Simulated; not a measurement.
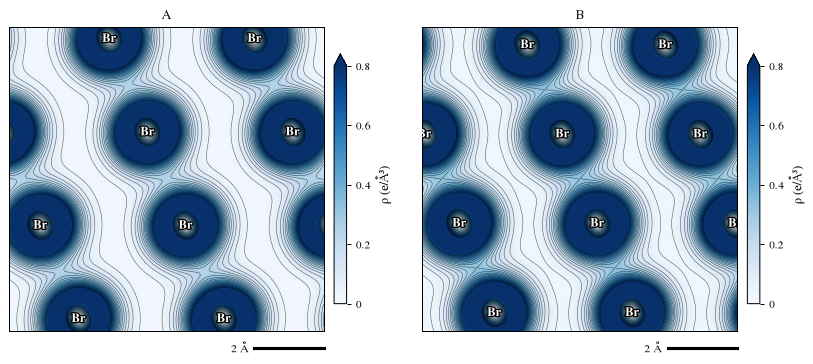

Br. The valence pseudo-density of two cells that differ in size and shape, on the (011̄) plane of each (indices in the axes of the calculation cell), at one length scale and on one colour scale: A has 30.2 Å³ an atom and B 25.9.

Method: DFT PBE+D3(BJ), scalar-relativistic, plane waves, PAW.

The density is the valence pseudo-density of a PAW calculation; it isn't the true density close to the nuclei.

The larger cell:

```
Br
1.0
    -1.51181    1.41694    3.61255
     1.41694   -1.51181    3.61255
     1.47385    1.47385   -3.65051
Br
1
Direct
  0.00000 0.00000 0.00000
```

The smaller cell: a = 3.953 Å, b = 3.953 Å, c = 3.973 Å, α = 139.42°, β = 139.42°, γ = 59.34°.

Question: What does the compression do to the bonding and the properties?

Answer: From the larger cell to the smaller, the shortest Br–Br contact goes from 2.89 to 2.75 Å, and the density at its midpoint from 0.25 to 0.32 e/Å³; the pressure goes from −1.6 to 4.8 GPa.

Time and hardware: of two timed runs behind this (PBE+D3(BJ) single point), the shorter took 28 s of wall time and the longer 30 s, on one thread of Intel Xeon 6975P-C (Granite Rapids). The hosts were shared with other jobs. The program was a development build.
